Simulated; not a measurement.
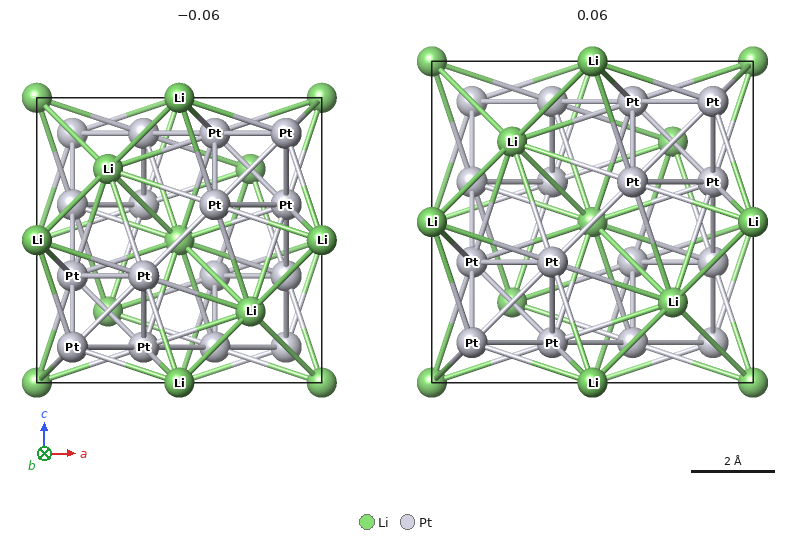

Crystalline LiPt$_{2}$ (set up in Fd-3m), under equal strain along all axes (cell held, atoms fixed by symmetry), with energies (extrapolated to zero smearing) counted from the relaxed crystal, which is the row at zero. The picture shows the first and the last member. A ball-and-stick model of the conventional cell (4 times the calculation's cell), seen along the b axis. Lengths and directions refer to the drawn axes.

Computed with an electronic-structure code: DFT PBEsol, scalar-relativistic, plane waves, PAW. (plane-wave cutoff 420 eV; k-point mesh 8 × 8 × 8; occupations gaussian; smearing width 0.1 eV; no spin polarisation)

```json
{"strain": "−0.06", "energy (meV/atom)": "330.23", "a (Å)": "6.907"}
{"strain": "−0.04", "energy (meV/atom)": "134.75", "a (Å)": "7.054"}
{"strain": "−0.02", "energy (meV/atom)": "30.94", "a (Å)": "7.201"}
{"strain": "0.0", "energy (meV/atom)": "0.00", "a (Å)": "7.348"}
{"strain": "0.02", "energy (meV/atom)": "26.50", "a (Å)": "7.495"}
{"strain": "0.04", "energy (meV/atom)": "?", "a (Å)": "?"}
{"strain": "0.06", "energy (meV/atom)": "203.19", "a (Å)": "7.788"}
```

Fill in the missing row.

A parabola through three neighbouring rows (0.0, 0.02, 0.06) gives, with Lagrange weights, (−0.3333)(0.00) + (1.0000)(26.50) + (0.3333)(203.19) = 94.22 meV/atom. The calculation gives 97.71 meV/atom (a = 7.641 Å). The estimate is 3.49 meV/atom too low. From the first member to the last: Li–Li 2.991 → 3.372 Å, Li–Pt 2.863 → 3.229 Å, Pt–Pt 2.442 → 2.754 Å.

The whole series:

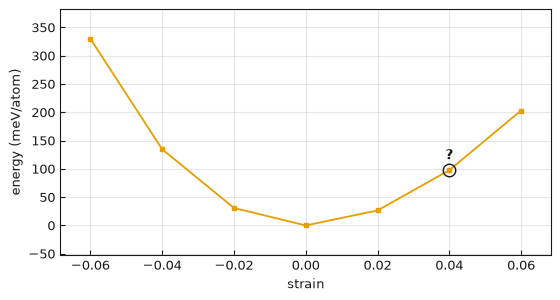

Whether another phase lies lower wasn't checked.

Timing: 7 of the runs behind this (PBEsol single point; inputs of 6 atoms) took 5.6 to 7.3 s of wall time each (median 6.6 s), on one thread of Arm Neoverse V2. Launch command: `dft run input.yaml --threads 1 --pin off --max-ram 2560MiB --backend cpu --events-out ev --progress --plain --runs-dir out`. The hosts were shared with other jobs. The program was a development build.
